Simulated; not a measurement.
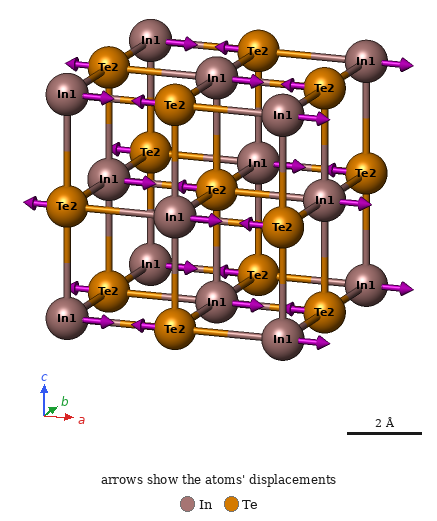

One vibrational mode of solid InTe at the zone centre. The purple arrows are the displacements of the atoms (eigenvector over the root of the mass), of arbitrary overall length and sign. The picture is a ball-and-stick view of the conventional cell (4 times the calculation's cell), seen slightly off an axis. Lengths and directions refer to the drawn axes.

All numbers below come from an electronic-structure code, DFT PBE, scalar-relativistic, plane waves, PAW. Set-up: plane-wave cutoff 420 eV; k-point mesh 16 × 16 × 16; occupations fermi dirac; smearing width 0.15 eV; no spin polarisation.

The frequencies depend somewhat on the k-mesh and the smearing.

Q: What mode is this, and where does it lie in the spectrum?

A: This is the T₁u mode (triply degenerate; one member of the set is drawn) at 74 cm⁻¹, the only optical level, infrared-active by symmetry. The In sublattice moves against the Te sublattice, along a; it stretches short In–Te bonds (3.15 Å); the kinetic energy is shared as In 53 %, Te 47 %. In this calculation the crystal has no gap, so free carriers would screen its infrared response.

The PBE phonon run behind this took 2 min (wall time) on one thread of Arm Neoverse V2, with a peak memory of 1.4 GiB. Launch command: `dft run input.yaml --threads 1 --pin off --max-ram 2560MiB --backend cpu --events-out ev --progress --plain --runs-dir out`. The host was shared, so the time is rough. The program was a development build.
